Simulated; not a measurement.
System: rocksalt PbTe, space group Fm-3m (No. 225), 2 atoms in the primitive cell.

```
Pb Te
1.0
     0.00000    3.23100    3.23100
     3.23100    0.00000    3.23100
     3.23100    3.23100    0.00000
Pb Te
1 1
Direct
  0.00000 0.00000 0.00000
  0.50000 0.50000 0.50000
```

Level of theory: r2SCAN, all-electron LAPW, no spin polarisation, no spin-orbit coupling, 7×7×7 k mesh, Fermi-Dirac smearing of 0.05 eV.

What does the calculation give for the electronic structure? The path is Γ–X–W–K–Γ–L–U–W.

A semiconductor. The gap along this path is 1.02 eV and direct: both edges lie at L. The top valence level at L is a single band, not degenerate (spin aside). The top valence band spans 3.0 eV and the lowest conduction band 3.3 eV. The direct gaps are 2.34 eV at W, 1.02 eV at L and 6.03 eV at K.

Spin-orbit coupling is left out, which matters for Pb and Te.

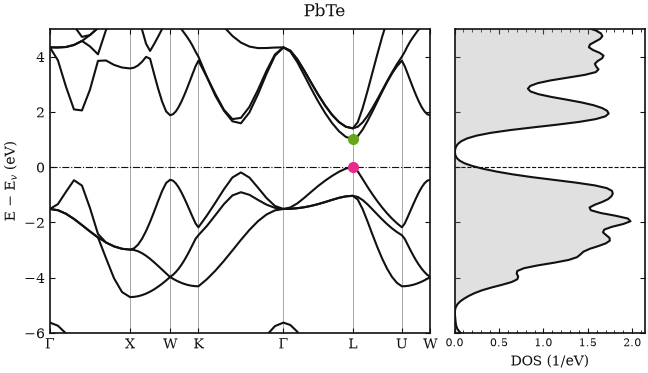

Band structure and density of states. Energies are counted from the top of the valence band. The path runs straight from each named point to the next. The DOS curve is built from the levels of the k mesh with Gaussians 0.55 eV wide, which also blur the band edges; ripples of that width can come from the mesh.

A run of the r2SCAN band structure behind this (2 atoms in its input) took 19 s (wall time) on one thread of Arm Neoverse V2, with a peak memory of 0.34 GiB. Launch command: `dft run input.yaml --threads 1 --pin off --max-ram 3072MiB --backend cpu --events-out ev --progress --plain --runs-dir out`. The host was shared with other jobs. The program was a development build.
